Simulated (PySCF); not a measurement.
# Density-of-states run, with input and output: K

System: K (Im-3m, 1 atom in the cell).
Method: Kohn-Sham DFT of a periodic cell in Gaussian orbitals, PBE, DZVP-MOLOPT-SR/GTH-PBE, no spin polarisation (PySCF 2.14.0).

The structure derives from a Materials Project entry.

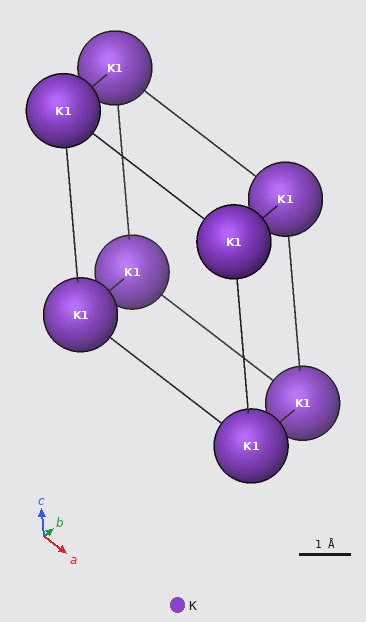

The structure as given in the input (ball-and-stick view of the cell of the calculation, seen slightly off an axis; atoms are numbered from 1 in the order of the input).

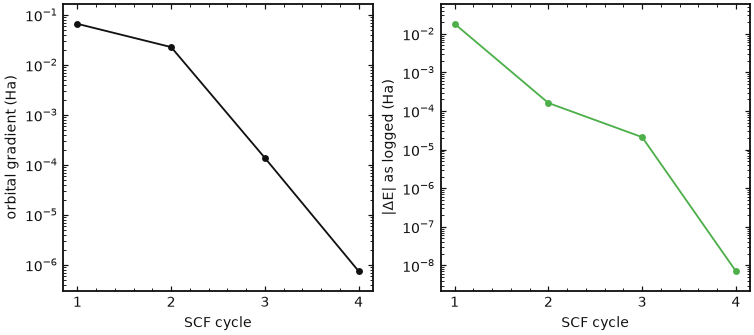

Convergence of the self-consistent field: orbital gradient and size of the energy change against the SCF cycle. The residual falls at every step.

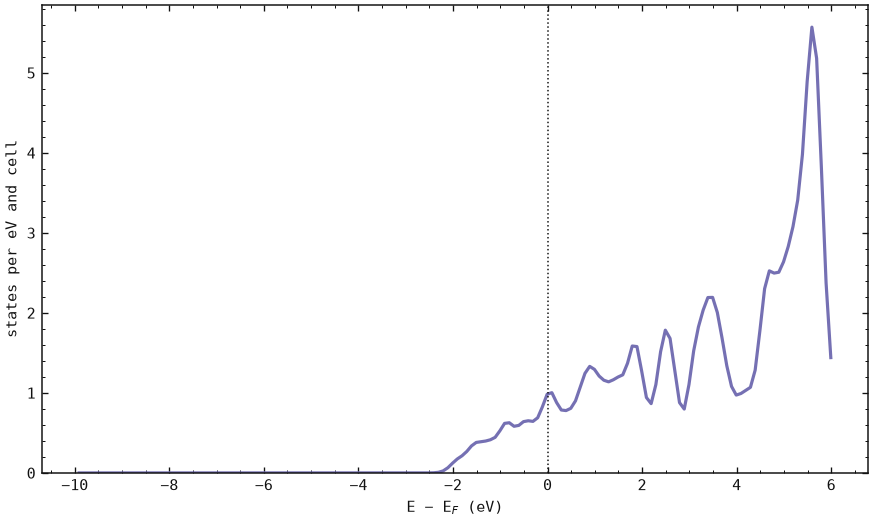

Density of states from the levels on the mesh of the run, whose fine structure reflects that mesh, with energies from the Fermi level of the run. At the top of the window the curve may fall because the computed bands end.

These pictures come from the run below.

Input
```python
import json
import numpy as np
from pyscf.pbc import gto, scf, dft, df

cell = gto.Cell()
cell.a = '''
 -2.6975585167    2.6975585167    2.6975585167
  2.6975585167   -2.6975585167    2.6975585167
  2.6975585167    2.6975585167   -2.6975585167'''
cell.atom = '''
K    0.0000000000    0.0000000000    0.0000000000'''
cell.unit = 'A'
cell.basis = 'DZVP-MOLOPT-SR-GTH-q9'
cell.pseudo = 'GTH-PBE-q9'
cell.ke_cutoff = 86  # hartree
cell.exp_to_discard = 0.02
cell.precision = 1e-08
cell.space_group_symmetry = True
cell.symmorphic = False
cell.max_memory = 2940  # MB
cell.verbose = 4
cell.build()

res = {}
kpts = cell.make_kpts([8, 8, 8], space_group_symmetry=True, time_reversal_symmetry=True)
cell.space_group_symmetry = False  # the mesh holds the operations; no search on the supercells of the integral code
mf = dft.KRKS(cell, kpts, xc='pbe')
mf = mf.multigrid_numint()
mf = mf.smearing(sigma=0.00183747, method='fermi')  # hartree
mf.conv_tol = 1e-07
mf.max_cycle = 60

mf.kernel()
res.update(converged=bool(mf.converged), e_tot=mf.e_tot, nelec=cell.nelectron, nao=cell.nao, mesh=list(map(int, cell.mesh)), a=cell.lattice_vectors().tolist(), coords=cell.atom_coords().tolist(),
           mo_energy=[np.real(x).tolist() for x in mf.mo_energy], mo_occ=[np.real(x).tolist() for x in mf.mo_occ])
res.update(e_free=mf.e_free, e_zero=mf.e_zero)
res.update(kpts=kpts.kpts_scaled_ibz.tolist(), weights=kpts.weights_ibz.tolist())
res['parts'] = {k: float(np.real(v)) for k, v in mf.scf_summary.items() if np.isscalar(v)}
json.dump(res, open('results.json', 'w'))
if not mf.converged:
    raise SystemExit('SCF not converged')

print('levels (eV)')
for i, kp in enumerate(res['kpts'][:40]):
    print('k %7.4f %7.4f %7.4f  ' % tuple(kp), ' '.join('%.3f' % (x * 27.211386) for x in res['mo_energy'][i][:10]))

mf = mf.to_khf()  # unfold to the whole mesh
kpts = mf.kpts
# Mulliken populations
dm, s = np.asarray(mf.make_rdm1()), np.asarray(mf.get_ovlp())
sites = cell.aoslice_by_atom()[:, 2:]
tot = np.einsum('kij,kji->i', dm, s).real / len(kpts)
res['mulliken'] = [cell.atom_charge(i) - tot[a0:a1].sum() for i, (a0, a1) in enumerate(sites)]
print('Mulliken charges', np.round(res['mulliken'], 5))

# density of states, Gaussians of 0.15 eV
e = np.asarray(mf.mo_energy).real.reshape(1, -1) * 27.211386
ef = mf.get_fermi()
ef = np.max(ef) * 27.211386
x = np.arange(-15, 10.01, 0.1) + round(ef, 1)
dos = np.exp(-((x[:, None, None] - e) / 0.15) ** 2 / 2).sum(-1).T / (0.15 * np.sqrt(2 * np.pi) * len(kpts)) * 2
res.update(dos_e=x.tolist(), dos=dos.tolist())
for a, b in zip(x[::5], dos.T[::5]):
    print('%8.2f' % a, ' '.join('%9.4f' % y for y in b))

# density on a uniform mesh
grids = dft.gen_grid.UniformGrids(cell)
grids.mesh = [25, 25, 25]
grids.build()
ni = dft.numint.KNumInt()
rho = [ni.get_rho(cell, x, grids, kpts) for x in [dm]]
np.save('rho.npy', np.reshape(rho, (-1, *grids.mesh)))
res['done'] = True
json.dump(res, open('results.json', 'w'))
```

Command:
```bash
OMP_NUM_THREADS=2 python -u run.py > log
```

What the program printed
```
UserWarning: Electron number 9 and spin 0 are not consistent in cell

  warnings.warn('Electron number %d and spin %d are not consistent '
Discarded 0 diffused primitive functions, 0 contracted functions

PySCF version 2.14.0

[INPUT] verbose = 4
[INPUT] num. atoms = 1
[INPUT] num. electrons = 9
[INPUT] charge = 0
[INPUT] spin (= nelec alpha-beta = 2S) = 0
[INPUT] symmetry False subgroup None
[INPUT] Mole.unit = A
[INPUT] Symbol           X                Y                Z      unit          X                Y                Z       unit  Magmom
[INPUT]  1 K      0.000000000000   0.000000000000   0.000000000000 AA    0.000000000000   0.000000000000   0.000000000000 Bohr   0.0

nuclear repulsion = -14.4565679462391
number of shells = 3
number of NR pGTOs = 54
number of NR cGTOs = 14
basis = DZVP-MOLOPT-SR-GTH-q9
ecp = {}
lattice vectors  a1 [-5.097646802, 5.097646802, 5.097646802]
                 a2 [5.097646802, -5.097646802, 5.097646802]
                 a3 [5.097646802, 5.097646802, -5.097646802]
dimension = 3
low_dim_ft_type = None
Cell volume = 529.87
exp_to_discard = 0.02
rcut = 39.783581599321586 (nimgs = [6 6 6])
precision = 1e-08
pseudo = GTH-PBE-q9
ke_cutoff = 86
    = [39 39 39] mesh (59319 PWs)
[Cell] Point group symbol:  m-3m
time reversal: False
k-points in IBZ                         weights
  0:  0.000000,  0.000000,  0.000000    1/512
  1:  0.500000,  0.500000,  0.000000    6/512
  2:  0.500000,  0.500000,  0.500000    1/512
  3:  0.625000,  0.375000,  0.000000    12/512
  4:  0.625000,  0.500000,  0.500000    12/512
  5:  0.625000,  0.625000,  0.375000    6/512
  6:  0.750000,  0.250000,  0.000000    12/512
  7:  0.750000,  0.500000,  0.375000    24/512
  8:  0.750000,  0.500000,  0.500000    12/512
  9:  0.750000,  0.625000,  0.375000    24/512
 10:  0.750000,  0.625000,  0.625000    24/512
 11:  0.750000,  0.750000,  0.250000    6/512
 12:  0.750000,  0.750000,  0.500000    24/512
 13:  0.750000,  0.750000,  0.750000    2/512
 14:  0.875000,  0.125000,  0.000000    12/512
 15:  0.875000,  0.375000,  0.375000    8/512
 16:  0.875000,  0.500000,  0.375000    48/512
 17:  0.875000,  0.500000,  0.500000    12/512
 18:  0.875000,  0.625000,  0.250000    24/512
 19:  0.875000,  0.625000,  0.375000    24/512
 20:  0.875000,  0.625000,  0.500000    48/512
 21:  0.875000,  0.750000,  0.250000    24/512
 22:  0.875000,  0.750000,  0.375000    48/512
 23:  0.875000,  0.750000,  0.750000    24/512
 24:  0.875000,  0.875000,  0.125000    6/512
 25:  0.875000,  0.875000,  0.250000    24/512
 26:  0.875000,  0.875000,  0.625000    12/512
 27:  0.875000,  0.875000,  0.750000    24/512
 28:  0.875000,  0.875000,  0.875000    8/512

******** <class 'pyscf.pbc.scf.smearing.SmearingKsymAdaptedKRKS'> ********
method = SmearingKsymAdaptedKRKS
initial guess = minao
damping factor = 0
level_shift factor = 0
DIIS = <class 'pyscf.scf.diis.CDIIS'>
diis_start_cycle = 1
diis_space = 8
diis_damp = 0
SCF conv_tol = 1e-07
SCF conv_tol_grad = None
SCF max_cycles = 60
direct_scf = True
direct_scf_tol = 1e-13

******** PBC SCF flags ********
N kpts (BZ) = 512
N kpts (IBZ) = 29
Exchange divergence treatment (exxdiv) = ewald
    madelung (= occupied orbital energy shift) = 0.044619036871109755
    Total energy shift due to Ewald probe charge = -1/2 * Nelec*madelung = -0.20078566592
DF object = <pyscf.pbc.df.fft.FFTDF object>
XC functionals = pbe
small_rho_cutoff = 0
Uniform grid, mesh = [39 39 39]
Set gradient conv threshold to 0.000316228
nelec by numeric integration = 8.999999999999986
init E= -28.2398902855458
    sigma = 0.00183747  Optimized mu = 0.0601408115982  entropy = 0.184187254263
nelec by numeric integration = 9.000000000000345
    Total E(T) = -28.2580786829212  Free energy = -28.2584171214753  E0 = -28.2582479021983
cycle= 1 E= -28.2580786829212  delta_E= -0.0182  |g|= 0.0666  |ddm|= 4.82
    sigma = 0.00183747  Optimized mu = 0.0594528833811  entropy = 0.182774548396
nelec by numeric integration = 9.000000000000327
    Total E(T) = -28.2582411613293  Free energy = -28.2585770040787  E0 = -28.258409082704
cycle= 2 E= -28.2582411613293  delta_E= -0.000162  |g|= 0.0228  |ddm|= 0.54
    sigma = 0.00183747  Optimized mu = 0.0591088426109  entropy = 0.183059538824
nelec by numeric integration = 9.000000000000327
    Total E(T) = -28.2582622552631  Free energy = -28.2585986216739  E0 = -28.2584304384685
cycle= 3 E= -28.2582622552631  delta_E= -2.11e-05  |g|= 0.000138  |ddm|= 0.146
    sigma = 0.00183747  Optimized mu = 0.0590947743421  entropy = 0.183056089022
nelec by numeric integration = 9.000000000000325
    Total E(T) = -28.258262262389  Free energy = -28.2585986224609  E0 = -28.258430442425
cycle= 4 E= -28.258262262389  delta_E= -7.13e-09  |g|= 7.48e-07  |ddm|= 0.000508
    sigma = 0.00183747  Optimized mu = 0.0590947528934  entropy = 0.183056104725
nelec by numeric integration = 9.000000000000327
    Total E(T) = -28.25826226236  Free energy = -28.2585986224607  E0 = -28.2584304424103
Extra cycle  E= -28.25826226236  delta_E= 2.91e-11  |g|= 2.52e-07  |ddm|= 6.01e-06
converged SCF energy = -28.25826226236
levels (eV)
k  0.0000  0.0000  0.0000   -31.040 -14.188 -14.188 -14.188 -0.483 6.104 6.104 6.104 7.062 7.062
k  0.5000  0.5000  0.0000   -31.038 -14.240 -14.205 -14.187 2.031 2.229 5.080 6.701 7.295 8.010
k  0.5000  0.5000  0.5000   -31.035 -14.226 -14.226 -14.226 3.539 3.539 4.979 4.979 4.979 7.392
k  0.6250  0.3750  0.0000   -31.038 -14.232 -14.203 -14.187 1.065 3.354 5.210 6.808 7.187 7.210
k  0.6250  0.5000  0.5000   -31.036 -14.228 -14.223 -14.220 3.116 3.364 4.746 4.970 5.717 7.817
k  0.6250  0.6250  0.3750   -31.036 -14.224 -14.220 -14.220 2.390 3.928 4.985 4.985 5.600 7.553
k  0.7500  0.2500  0.0000   -31.039 -14.214 -14.196 -14.187 0.233 4.713 5.550 6.582 6.872 7.073
k  0.7500  0.5000  0.3750   -31.036 -14.229 -14.222 -14.209 2.530 3.384 4.123 5.799 6.280 7.648
k  0.7500  0.5000  0.5000   -31.037 -14.233 -14.216 -14.207 2.622 2.748 4.971 5.167 6.704 7.911
k  0.7500  0.6250  0.3750   -31.037 -14.227 -14.213 -14.207 1.689 3.836 5.036 5.310 6.575 7.366
k  0.7500  0.6250  0.6250   -31.037 -14.230 -14.216 -14.193 2.525 2.566 3.677 6.302 7.101 7.200
k  0.7500  0.7500  0.2500   -31.038 -14.214 -14.206 -14.206 0.908 5.057 5.205 5.205 6.936 6.987
k  0.7500  0.7500  0.5000   -31.038 -14.230 -14.209 -14.193 1.541 3.494 4.013 6.484 6.923 7.324
k  0.7500  0.7500  0.7500   -31.038 -14.213 -14.213 -14.213 3.035 3.035 3.035 4.443 7.330 7.330
k  0.8750  0.1250  0.0000   -31.040 -14.195 -14.190 -14.187 -0.300 5.826 5.932 6.216 6.917 7.053
k  0.8750  0.3750  0.3750   -31.037 -14.226 -14.226 -14.198 2.838 2.838 3.349 6.739 6.739 7.158
k  0.8750  0.5000  0.3750   -31.037 -14.232 -14.214 -14.197 1.987 3.075 4.296 6.250 6.946 7.495
k  0.8750  0.5000  0.5000   -31.037 -14.238 -14.208 -14.193 2.221 2.326 5.026 6.075 7.185 7.981
k  0.8750  0.6250  0.2500   -31.038 -14.224 -14.207 -14.197 1.069 4.141 4.752 6.197 6.927 7.196
k  0.8750  0.6250  0.3750   -31.038 -14.231 -14.206 -14.193 1.227 3.483 5.135 6.195 7.169 7.259
k  0.8750  0.6250  0.5000   -31.038 -14.236 -14.207 -14.190 1.686 2.821 4.700 6.523 7.222 7.401
k  0.8750  0.7500  0.2500   -31.039 -14.213 -14.199 -14.194 0.406 4.829 5.422 6.239 6.681 7.267
k  0.8750  0.7500  0.3750   -31.038 -14.225 -14.201 -14.190 0.742 4.063 4.974 6.677 6.873 7.227
k  0.8750  0.7500  0.7500   -31.038 -14.226 -14.212 -14.199 2.269 3.145 3.466 5.230 7.253 7.310
k  0.8750  0.8750  0.1250   -31.040 -14.197 -14.193 -14.193 -0.119 5.756 5.756 6.341 6.445 7.220
k  0.8750  0.8750  0.2500   -31.039 -14.208 -14.193 -14.189 0.058 5.248 5.479 6.422 6.787 7.140
k  0.8750  0.8750  0.6250   -31.038 -14.232 -14.209 -14.195 2.390 2.424 4.100 5.732 7.261 7.313
k  0.8750  0.8750  0.7500   -31.038 -14.230 -14.204 -14.194 1.386 3.520 4.228 6.021 7.181 7.261
k  0.8750  0.8750  0.8750   -31.039 -14.222 -14.194 -14.194 0.576 4.619 4.619 6.440 7.103 7.103
Mulliken charges [0.]
  -13.30    0.0000
  -12.80    0.0000
  -12.30    0.0000
  -11.80    0.0000
  -11.30    0.0000
  -10.80    0.0000
  -10.30    0.0000
   -9.80    0.0000
   -9.30    0.0000
   -8.80    0.0000
   -8.30    0.0000
   -7.80    0.0000
   -7.30    0.0000
   -6.80    0.0000
   -6.30    0.0000
   -5.80    0.0000
   -5.30    0.0000
   -4.80    0.0000
   -4.30    0.0000
   -3.80    0.0000
   -3.30    0.0000
   -2.80    0.0000
   -2.30    0.0000
   -1.80    0.0000
   -1.30    0.0000
   -0.80    0.0016
   -0.30    0.1743
    0.20    0.3897
    0.70    0.6188
    1.20    0.6515
    1.70    1.0025
    2.20    0.9006
    2.70    1.2101
    3.20    1.2256
    3.70    0.9421
    4.20    1.6806
    4.70    1.5266
    5.20    2.0042
    5.70    0.9926
    6.20    2.3022
    6.70    2.8300
    7.20    5.5707
    7.70    1.1419
    8.20    3.1044
    8.70    3.0383
    9.20    1.8661
    9.70    1.9794
   10.20    1.3207
   10.70    0.2907
   11.20    0.3890
   11.70    0.0326
```

Summary

| quantity | value |
| --- | --- |
| outcome | converged |
| space group (tolerance 0.01 Å) | Im-3m (229) |
| electrons treated | 9 |
| free energy | −768.9556 eV |
| total energy | −768.9465 eV |
| Fermi energy | 1.608 eV |
| gap on the k-point mesh | none (metallic) |
| hardware | 2 threads of Arm Neoverse V1, 24 GiB of memory available, shared host |
| wall time | 2.4 min (CPU time 4.7 min) |
| peak memory | 2.8 GiB |
